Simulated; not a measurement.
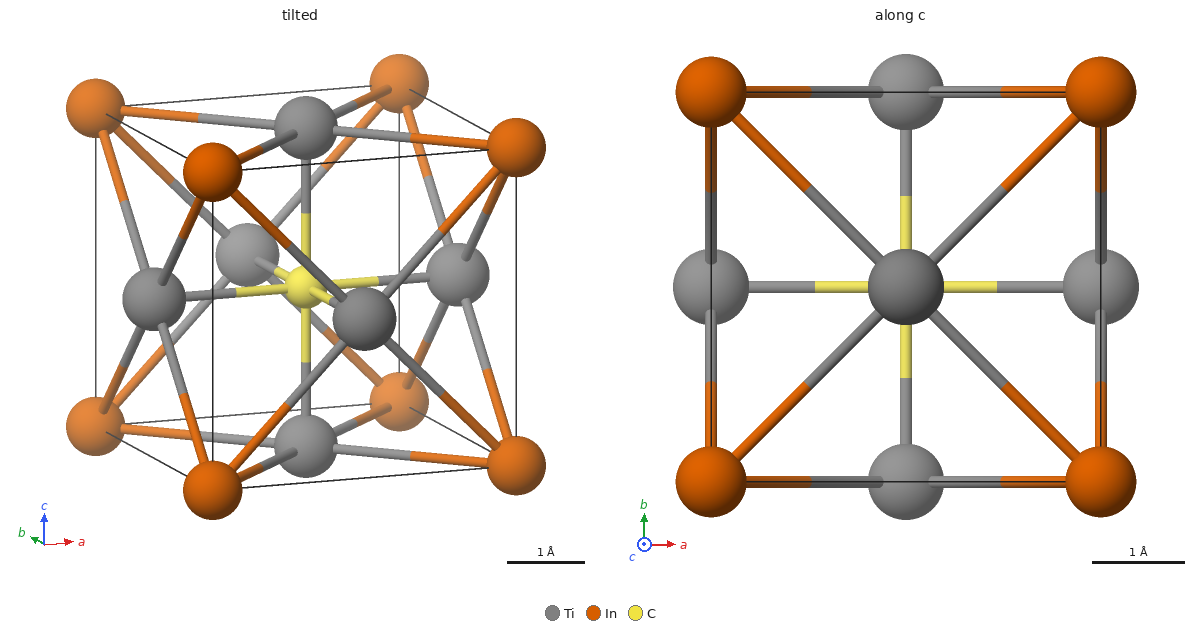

A ball-and-stick rendering, viewed slightly off an axis and along the c axis. The parallelepiped is the conventional unit cell.

Ti3InC, cubic antiperovskite, space group Pm-3m (No. 221), a = 4.246 Å, b = 4.246 Å, c = 4.246 Å, α = 90.00°, β = 90.00°, γ = 90.00°. The starting point was a structure listed in the Materials Project. Earlier steps of the study may have refined or changed the cell and positions. It went into a calculation with the program.

This one geometry was computed with an electronic-structure code (DFT, plane waves, PAW) at four levels of theory: r2SCAN, PBE with spin-orbit coupling, PBE and LDA.

### Which level gives the highest pressure at this volume, and what does that say about its equilibrium volume?

Highest: PBE with spin-orbit coupling (0.0 GPa) and PBE (0.0 GPa), which points to the largest equilibrium volume. Lowest, with the smallest volume: LDA (-9.2 GPa). Levels within 0.5 GPa of each other can't be told apart.

### How does the band gap change with the level of theory?

All levels give a metal.

### Collect the results in a table.

| level | cutoff (eV) | k-mesh of the run's cell | gap (eV) | pressure (GPa) |
| --- | --- | --- | --- | --- |
| r2SCAN | 500 | 8×8×8 | metal | -1.6 |
| PBE with spin-orbit coupling | 420 | 8×8×8 | metal | 0.0 |
| PBE | 420 | 8×8×8 | metal | 0.0 |
| LDA | 420 | 8×8×8 | metal | -9.2 |

Gaps are taken on the k-mesh or band path of each run.

Wall-clock times with 5 atoms in the input: LDA single point, 65 s; PBE single point with spin-orbit coupling, 67 s; PBE single point, 69 s; r2SCAN single point, 77 s. They ran on one thread (processor not recorded). This isn't a like-for-like benchmark. The program was a development build.
